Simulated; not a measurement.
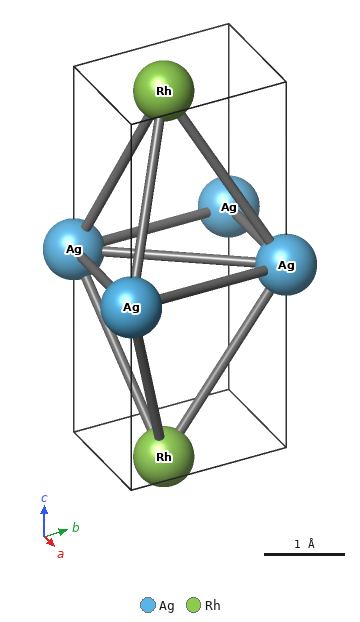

**Figure 1.** The structure as given in the input (ball-and-stick view of the cell of the calculation, seen slightly off an axis). An atom can appear more than once, as a periodic image. Near neighbours in the periodic cell (some may lie outside the picture): Ag has 6 Ag at 2.78 Å and 6 Rh at 2.89 Å; Rh has 6 Ag at 2.89 Å and 6 Rh at 2.78 Å.

# Band-structure calculation of AgRh (part 1 of 2)

- system: AgRh (P-6m2, 2 atoms in the cell)
- method: DFT, LDA, PAW with the program's default frozen-core files, scalar-relativistic, spin-polarised

The structure derives from a Materials Project entry. It belongs to a series of runs on one base structure; here: exchange couplings and spin waves by the force theorem, PAW files. Figures and captions count atoms from 1; the log counts them from 0 in places.

The program's output
```
settings of this run that can trade accuracy for cost: output.eigenvalues: false. Do not mix this run's numbers with those of runs without the same settings; the input reference describes each key
Engine: dft, aarch64-unknown-linux-gnu
Pseudopotentials: kind: paw
Pseudopotential: Ag, paw, valence charge 19, recommended cutoff 420 eV (normal), Ag.paw
Pseudopotential: Rh, paw, valence charge 17, recommended cutoff 420 eV (normal), Rh.paw
Functional definition: SPW92
  exchange = slater_x
  correlation = pw_c
Crystal: 2 atoms, lattice volume = 32.128 Å³
Basis set: ecut = 420 eV, 641 PW (Γ)
Bands: 23, of which v1, the nominal top of the filled ones, is band 18 counted from 1 (17 counted from 0)
Symmetry: 12 space group operations
Space group: P-6m2 (ITA 187), of the structure as read, at distance tolerance 3.2e-5 Å
Magnetic group: BNS 187.209 (UNI 1439), of the structure as read, at distance tolerance 3.2e-5 Å
k-points: 112 of 1452 (time reversal used)
Non-local potential: Ag, projectors of the file, l = 0: 3, l = 1: 2, l = 2: 2, l = 3: 1
Non-local potential: Rh, projectors of the file, l = 0: 3, l = 1: 2, l = 2: 2, l = 3: 1
PAW form: soft (Blöchl's): semilocal exchange-correlation on the pseudo side does not see the compensation charge
PAW frozen core: Ag, regenerated for the run's functional, and the local potential with it (the file was generated under x = pbe(κ = 0.804, μ = 0.2195149727645171), c = pbe(β = 0.06672455060314922))
PAW frozen core: Rh, regenerated for the run's functional, and the local potential with it (the file was generated under x = pbe(κ = 0.804, μ = 0.2195149727645171), c = pbe(β = 0.06672455060314922))
PAW one-centre angular grid: Ag, 590 points (default); XC on 64 Gauss nodes
PAW one-centre angular grid: Rh, 590 points (default); XC on 64 Gauss nodes
Initial density: superposition of atomic densities (chi_scale 0.1, normalization cell)
Starting moments: Σ|m| = 0.3 μB on 1 of 2 sites
Initial wavefunctions: pseudopotential atomic-orbital guess
Functional: x = slater, c = lda
SCF iter   1: F=—  HF=-13737.126318 eV  |F-HF|=—  |Δ(HF+E_count)|=         —  Δρ=5.35e-2 (↑5.35e-2 ↓5.09e-2)  dr2=3.79e0  dr2_m=1.32e-2  M=0.240 μB ∫|m|=0.247 μB  β_m=0.30  ethr=3.10e-3  ⟨swp⟩=5.0  Hψ=19912  notcnv=0
preconditioner: auto → Kerker (q_TF=auto, 2.781 Å⁻¹)  [metal: Δε(μ)=0.002 eV  Ē_g=9.932 eV  σ=0.050 eV  W_gap=0.01  n_scr=10 (ndim 8)  ℏωp=29.3 eV  f_vac=0.000  D(μ)=3.27/eV (n_scr^D=36)]
spin=Collinear: Kerker preconditioning applied to the charge; magnetization (m = ρ↑ − ρ↓) channel mixes plain (no charge-response kernel on spin).
SCF iter   2: F=—  HF=-13736.475397 eV  |F-HF|=—  |Δ(HF+E_count)|=   6.51e-1  Δρ=3.06e-2 (↑3.06e-2 ↓2.79e-2)  dr2=1.24e0  dr2_m=6.60e-3  M=0.238 μB ∫|m|=0.247 μB  β_m=0.30  ethr=3.10e-3  ⟨swp⟩=2.9  Hψ=10049  notcnv=0  defer=75
SCF iter   3: F=—  HF=-13736.136715 eV  |F-HF|=—  |Δ(HF+E_count)|=   3.39e-1  Δρ=1.07e-2 (↑1.04e-2 ↓1.07e-2)  dr2=1.35e-1  dr2_m=3.04e-3  M=0.238 μB ∫|m|=0.248 μB  β_m=0.30  ethr=3.10e-3  ⟨swp⟩=2.0  Hψ=8254  notcnv=0  defer=75
SCF iter   4: F=—  HF=-13736.116213 eV  |F-HF|=—  |Δ(HF+E_count)|=   2.05e-2  Δρ=7.77e-3 (↑6.79e-3 ↓7.77e-3)  dr2=7.05e-2  dr2_m=1.63e-3  M=0.238 μB ∫|m|=0.249 μB  β_m=1.00  ethr=3.74e-4  ⟨swp⟩=1.4  Hψ=6990  notcnv=0  defer=79
SCF iter   5: F=—  HF=-13736.103125 eV  |F-HF|=—  |Δ(HF+E_count)|=   1.31e-2  Δρ=2.34e-3 (↑1.86e-3 ↓2.34e-3)  dr2=4.92e-3  dr2_m=8.42e-5  M=0.243 μB ∫|m|=0.255 μB  β_m=1.00  ethr=1.96e-4  ⟨swp⟩=2.2  Hψ=9752  notcnv=0  defer=86
SCF iter   6: F=—  HF=-13736.101939 eV  |F-HF|=—  |Δ(HF+E_count)|=   1.19e-3  Δρ=1.69e-3 (↑1.41e-3 ↓1.69e-3)  dr2=2.10e-3  dr2_m=3.72e-5  M=0.250 μB ∫|m|=0.262 μB  β_m=1.00  ethr=1.37e-5  ⟨swp⟩=1.0  Hψ=5416  notcnv=0  defer=86
SCF iter   7: F=—  HF=-13736.101177 eV  |F-HF|=—  |Δ(HF+E_count)|=   7.62e-4  Δρ=6.69e-4 (↑6.67e-4 ↓6.69e-4)  dr2=1.76e-4  dr2_m=2.95e-5  M=0.256 μB ∫|m|=0.268 μB  β_m=1.00  ethr=5.84e-6  ⟨swp⟩=2.6  Hψ=8703  notcnv=0  defer=86
SCF iter   8: F=—  HF=-13736.101196 eV  |F-HF|=—  |Δ(HF+E_count)|=   1.83e-5  Δρ=5.05e-4 (↑5.05e-4 ↓3.59e-4)  dr2=5.80e-5  dr2_m=1.92e-5  M=0.262 μB ∫|m|=0.274 μB  β_m=1.00  ethr=4.89e-7  ⟨swp⟩=1.9  Hψ=6996  notcnv=0  defer=85
SCF iter   9: F=—  HF=-13736.101218 eV  |F-HF|=—  |Δ(HF+E_count)|=   2.21e-5  Δρ=3.07e-4 (↑3.07e-4 ↓1.87e-4)  dr2=2.92e-5  dr2_m=1.47e-5  M=0.266 μB ∫|m|=0.278 μB  β_m=1.00  ethr=1.61e-7  ⟨swp⟩=2.9  Hψ=9234  notcnv=0  defer=85
SCF iter  10: F=—  HF=-13736.101237 eV  |F-HF|=—  |Δ(HF+E_count)|=   1.97e-5  Δρ=2.16e-4 (↑2.01e-4 ↓2.16e-4)  dr2=6.11e-7  dr2_m=1.23e-5  M=0.270 μB ∫|m|=0.283 μB  β_m=1.00  ethr=8.11e-8  ⟨swp⟩=1.4  Hψ=5322  notcnv=0  defer=85
SCF iter  11: F=—  HF=-13736.101257 eV  |F-HF|=—  |Δ(HF+E_count)|=   1.93e-5  Δρ=1.94e-4 (↑1.87e-4 ↓1.94e-4)  dr2=1.91e-7  dr2_m=1.06e-5  M=0.274 μB ∫|m|=0.287 μB  β_m=1.00  ethr=1.70e-9  ⟨swp⟩=2.0  Hψ=9298  notcnv=0  defer=83
SCF iter  12: F=—  HF=-13736.101273 eV  |F-HF|=—  |Δ(HF+E_count)|=   1.60e-5  Δρ=1.79e-4 (↑1.78e-4 ↓1.79e-4)  dr2=1.81e-8  dr2_m=9.34e-6  M=0.278 μB ∫|m|=0.290 μB  β_m=1.00  ethr=2.78e-10  ⟨swp⟩=5.4  Hψ=17845  notcnv=0
SCF iter  13: F=—  HF=-13736.101286 eV  |F-HF|=—  |Δ(HF+E_count)|=   1.36e-5  Δρ=1.70e-4 (↑1.67e-4 ↓1.70e-4)  dr2=1.59e-8  dr2_m=8.34e-6  M=0.281 μB ∫|m|=0.294 μB  β_m=1.00  ethr=5.02e-11  ⟨swp⟩=4.0  Hψ=17517  notcnv=0
SCF iter  14: F=—  HF=-13736.101298 eV  |F-HF|=—  |Δ(HF+E_count)|=   1.18e-5  Δρ=1.61e-4 (↑1.58e-4 ↓1.61e-4)  dr2=1.99e-8  dr2_m=7.46e-6  M=0.284 μB ∫|m|=0.297 μB  β_m=0.30  ethr=4.42e-11  ⟨swp⟩=4.0  Hψ=17280  notcnv=0
Mixer restart at iter 14: flushing history
spin-set hold released at iteration 14 (site moments contracting): the magnetisation degrees of freedom join the quasi-Newton model from the next iteration; the mixer history was flushed
SCF iter  15: F=—  HF=-13736.101311 eV  |F-HF|=—  |Δ(HF+E_count)|=   1.29e-5  Δρ=1.97e-4 (↑1.94e-4 ↓1.97e-4)  dr2=2.44e-8  dr2_m=1.13e-5  M=0.286 μB ∫|m|=0.299 μB  β_m=0.48  ethr=4.42e-11  ⟨swp⟩=3.9  Hψ=17194  notcnv=0
SCF iter  16: F=—  HF=-13736.101334 eV  |F-HF|=—  |Δ(HF+E_count)|=   2.27e-5  Δρ=2.47e-4 (↑2.44e-4 ↓2.47e-4)  dr2=3.58e-8  dr2_m=1.77e-5  M=0.292 μB ∫|m|=0.305 μB  β_m=0.08  ethr=4.42e-11  ⟨swp⟩=4.6  Hψ=18224  notcnv=0
SCF iter  17: F=—  HF=-13736.101341 eV  |F-HF|=—  |Δ(HF+E_count)|=   7.56e-6  Δρ=1.96e-4 (↑1.93e-4 ↓1.96e-4)  dr2=3.11e-8  dr2_m=1.11e-5  M=0.296 μB ∫|m|=0.310 μB  β_m=0.10  ethr=4.42e-11  ⟨swp⟩=4.1  Hψ=17884  notcnv=0
SCF iter  18: F=—  HF=-13736.101353 eV  |F-HF|=—  |Δ(HF+E_count)|=   1.14e-5  Δρ=1.62e-4 (↑1.62e-4 ↓1.50e-4)  dr2=1.08e-6  dr2_m=6.76e-6  M=0.301 μB ∫|m|=0.315 μB  β_m=0.53  ethr=4.42e-11  ⟨swp⟩=4.8  Hψ=18658  notcnv=0
SCF iter  19: F=—  HF=-13736.101383 eV  |F-HF|=—  |Δ(HF+E_count)|=   3.03e-5  Δρ=3.49e-5 (↑3.49e-5 ↓2.84e-5)  dr2=1.16e-7  dr2_m=2.75e-7  M=0.327 μB ∫|m|=0.343 μB  β_m=0.89  ethr=4.42e-11  ⟨swp⟩=4.0  Hψ=14700  notcnv=0
iter 20 did not close the SCF: its close was put off for a magnetic moment that had not settled (scf_convergence_deferred on its scf_iter line)
SCF iter  20: F=-13736.101383 eV  HF=-13736.101383 eV  |F-HF|=4.30e-8  |Δ(HF+E_count)|=   2.77e-7  Δρ=9.45e-6 (↑7.89e-6 ↓9.45e-6)  dr2=5.55e-8  dr2_m=6.54e-9  M=0.329 μB ∫|m|=0.345 μB  β_m=0.83  ethr=4.42e-11  ⟨swp⟩=4.4  Hψ=17885  notcnv=0
iter 21 did not close the SCF: its close was put off for a magnetic moment that had not settled (scf_convergence_deferred on its scf_iter line)
SCF iter  21: F=-13736.101383 eV  HF=-13736.101383 eV  |F-HF|=9.32e-9  |Δ(HF+E_count)|=   1.13e-8  Δρ=3.97e-6 (↑3.97e-6 ↓2.67e-6)  dr2=1.11e-8  dr2_m=2.51e-9  M=0.329 μB ∫|m|=0.345 μB  β_m=0.86  ethr=4.42e-11  ⟨swp⟩=1.0  Hψ=15194  notcnv=0
iter 22 did not close the SCF: its close was put off for a magnetic moment that had not settled (scf_convergence_deferred on its scf_iter line)
SCF iter  22: F=-13736.101383 eV  HF=-13736.101383 eV  |F-HF|=1.20e-9  |Δ(HF+E_count)|=   2.30e-9  Δρ=1.20e-6 (↑1.20e-6 ↓9.27e-7)  dr2=1.38e-9  dr2_m=2.03e-10  M=0.329 μB ∫|m|=0.345 μB  β_m=0.86  ethr=3.09e-11  ⟨swp⟩=1.0  Hψ=11599  notcnv=0
SCF iter  23: F=-13736.101383 eV  HF=-13736.101383 eV  |F-HF|=1.20e-10  |Δ(HF+E_count)|=  8.19e-11  Δρ=3.10e-7 (↑1.66e-7 ↓3.10e-7)  dr2=1.43e-10  dr2_m=4.95e-12  M=0.329 μB ∫|m|=0.345 μB  ethr=3.84e-12  ⟨swp⟩=1.0  Hψ=14102  notcnv=0
SCF 1 converged in 23 iterations: F = -13736.101383 eV  dr2 = 1.43e-10
  greatest PAW one-centre occupation: 1.002 electrons in one spin orbital (limit 2), on the Ag atom at site 0 (counted from 0), in its partial waves of l = 0
```

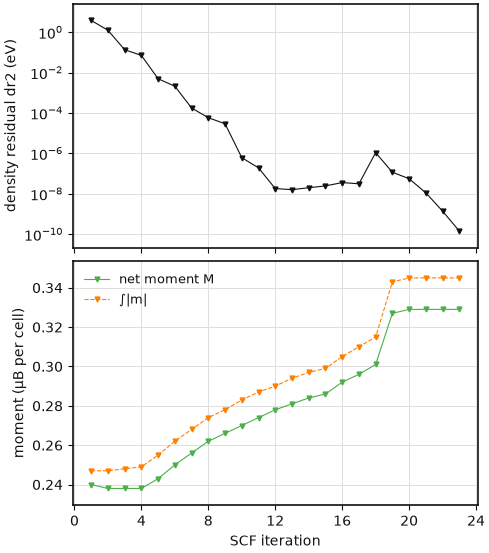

**Figure 2.** Convergence of the self-consistent field: density residual dr2 and magnetic moment against the SCF iteration. The residual comes down, with one marked jump up, by a factor of about 30, at step 18. The net moment stays at 0.3 μB per cell.

```
NSCF: frozen V_eff on 65 k-points
NSCF: frozen V_eff on 112 k-points
Exchange couplings: 0 of 2 parts done
Exchange couplings: 1 of 2 parts done
Exchange couplings: 0 of 5 parts done
Exchange couplings: 1 of 5 parts done
Exchange couplings: 2 of 5 parts done
Exchange couplings: 3 of 5 parts done
Exchange couplings: 4 of 5 parts done
SCF converged after 23 iterations
Magnetization: 0.3290 μB (18.1645 up, 17.8355 down)
Absolute magnetization: 0.3447 μB (∫|ρ↑−ρ↓|, with the PAW one-centre terms)
Spin contamination: 0.0025 ħ² per cell (⟨S²⟩ above its minimum at these occupations)
Per-site moments (μB) at R_I (Å): [(0.01568297068690078, 1.1457551324225759), (0.3080828832807188, 1.1457551324225759)]
Free energy (F): -13736.101383 eV
Harris-Foulkes:  -13736.101383 eV  (|F-HF|=1.20e-10)
Internal energy: -13736.078326 eV  (E = F + TS)
E sigma→0 (E₀):  -13736.089855 eV
Entropy (-TS):   -0.023057 eV (-11.528 meV/atom)
Fermi energy:    17.694821 eV
--- Per-component energies (eV) ---
  E_band       = -365.774498
  E_kinetic    = 1098.280298
  E_local      = -3893.282919  (includes V_loc(G=0)·N_el)
  E_nonlocal   = 448.373474
  E_hartree    = 1589.619128
  E_xc         = -402.772611
  E_vxc        = -510.766343  (∫ρ·V_xc dr)
  E_paw        = -7234.408903  (= ΣΔE_a)
  E_vpaw       = -687.618534  (= ΣTr[D̂ρ^β])
  E_aug_tail   = 0.001058  (compensation charges beyond the density's cutoff)
  E_ewald      = -5343.235140
  E_core_change = 1.347290  (= ΣΔE_core)
  E_smearing   = -0.023057  (= −TS)
  E_closure    = 0.000000  (closes the sum)
  Σ components = -13736.101383   (vs F -13736.101383, Δ=0.00e0)
--- Band table (eV; the first three rows and the last of 224) ---
  k-point 0 ↑: bands = ["-73.6355", "-60.1707", "-37.1651", "-37.0822", "-37.0822", "-27.9963", "-27.9547", "-27.9547", "10.4206", "11.9441", "13.4749", "13.4749", "14.3812", "14.6482", "14.6482", "15.8136", "15.8136", "17.6860", "17.6860", "17.8034", "22.8992", "34.2160", "34.7420"]
```

The run behind this (2 atoms in its input) took 4.3 min (wall time) on 2 threads of Arm Neoverse V2, with a peak memory of 1.1 GiB. Launch command: `dft run input.yaml --threads 2 --pin off --max-ram 5120MiB --backend cpu --events-out ev --progress --plain --runs-dir out`. The host was shared, and the program was a development build.
